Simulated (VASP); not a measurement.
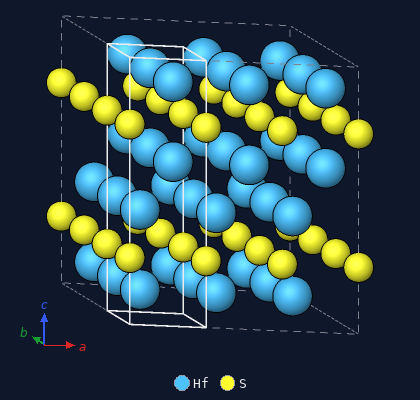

Hf2S, space group P6_3/mmc (No. 194), a = 3.374 Å, b = 3.374 Å, c = 11.717 Å, α = 90.00°, β = 90.00°, γ = 120.00°. Source: a cell listed in the Materials Project, as set up for an electronic-structure calculation. Forms under 0.4 % of the area are left out.

Estimate the growth shape by the BFDH rule (face distance proportional to 1/d, absences counted).

Answer. The forms computed, by share of the surface:

| form | faces | d (Å) | share of area (%) |
| --- | --- | --- | --- |
| {002} | 2 | 5.859 | 46.9 |
| {100} | 6 | 2.922 | 26.6 |
| {101} | 12 | 2.835 | 26.5 |

Widths along a, b and c stand as 1.00 : 1.00 : 0.43.

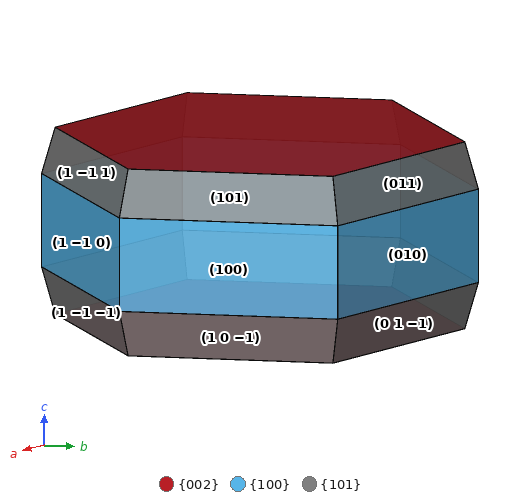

The computed shape, faces indexed. The rule is geometric and ignores bonding and growth conditions.

Cost: the PBE single point behind this (6 atoms in its input) needed 1.7 min (wall time) on one MPI rank of Intel Xeon 6975P-C (Granite Rapids). The command was `mpirun -np 1 vasp_std > vasp.out`. The host was shared with other jobs, which can slow a run.
